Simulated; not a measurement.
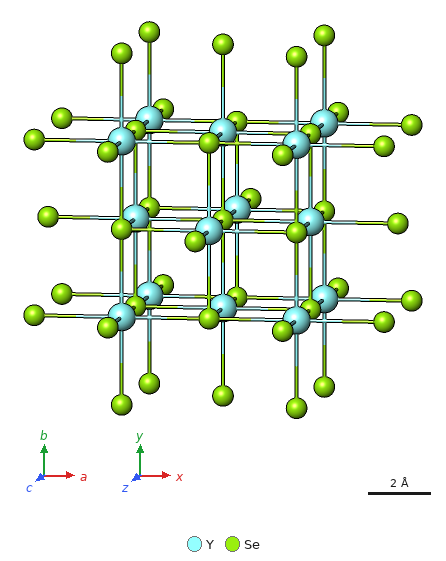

A scan of crystalline YSe (Fm-3m): the cell is strained equally along x and y, with the atoms kept at their fractional coordinates. x, y and z are the Cartesian axes of the input. The picture shows the reference cell. A ball-and-stick model of the conventional cell (4 times the calculation's cell), seen along the c axis, with a slight tilt. Lengths and directions refer to the drawn axes.

These are results of DFT PBEsol, scalar-relativistic, plane waves, PAW, not measurements. Settings: plane-wave cutoff 420 eV; k-point mesh 14 × 14 × 14; occupations gaussian; smearing width 0.15 eV; no spin polarisation. Energies (free energies at the smearing named) are counted from the cell as listed in its source, which wasn't relaxed.

Input file:
```yaml
crystal:
  lattice:
    - [0.0, 2.875, 2.875]
    - [2.875, 0.0, 2.875]
    - [2.875, 2.875, 0.0]
  atoms:
    - { symbol: "Y", position: [0.0, 0.0, 0.0] }
    - { symbol: Se, position: [0.5, 0.5, 0.5] }
basis:
  ecutwfc: 420
kpoints:
  mp_grid: { grid: [14, 14, 14] }
hamiltonian:
  xc: pbesol
scf:
  occupations: { method: gaussian, width: 0.15 }
output:
  forces: true
  stress: true
  eigenvalues: true
```

Command:
```bash
dft run input.yaml --threads 1 --pin off --max-ram 1228MiB --backend cpu --events-out ev --progress --plain --runs-dir out
```

What energies does the calculation give (the strain: −0.0600, −0.0450, −0.0300, −0.0150, 0.0000, 0.0150, 0.0300, 0.0450, 0.0525, 0.0600)?

Answer.
| strain | energy change (meV/atom) |
| --- | --- |
| −0.0600 | 98.8 |
| −0.0450 | 42.3 |
| −0.0300 | 9.3 |
| −0.0150 | −3.8 |
| 0.0000 | 0.0 |
| 0.0150 | 17.9 |
| 0.0300 | 47.5 |
| 0.0450 | 86.7 |
| 0.0525 | 109.2 |
| 0.0600 | 133.2 |

Of the computed points the lowest is at the strain −0.015, −3.8 meV/atom. At the ends of the scan the energy is 98.8 meV/atom (−0.06) and 133.2 meV/atom (0.06). The unrelaxed reference is under a pressure of −2.5 GPa, which tilts the curve. The distortion takes the space group from Fm-3m to I4/mmm. At the strain −0.06 the cell of the drawing goes a 5.750 → 5.405 Å, b 5.750 → 5.405 Å.

The computed profile:

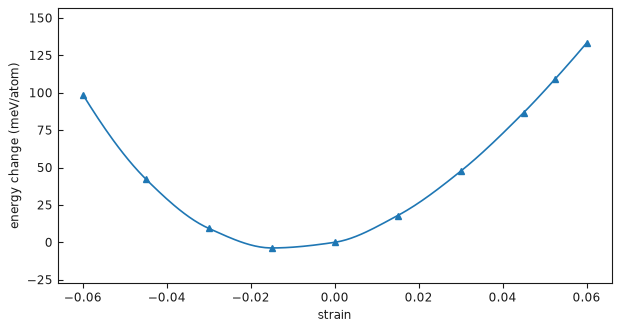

Time and hardware: 10 of the runs behind this (PBEsol single point; inputs of 2 atoms) needed 3.5 to 5.6 s of wall time each (median 3.9 s), on one thread of Arm Neoverse V2 (where recorded). Some hosts were shared with other jobs. The program was a development build.
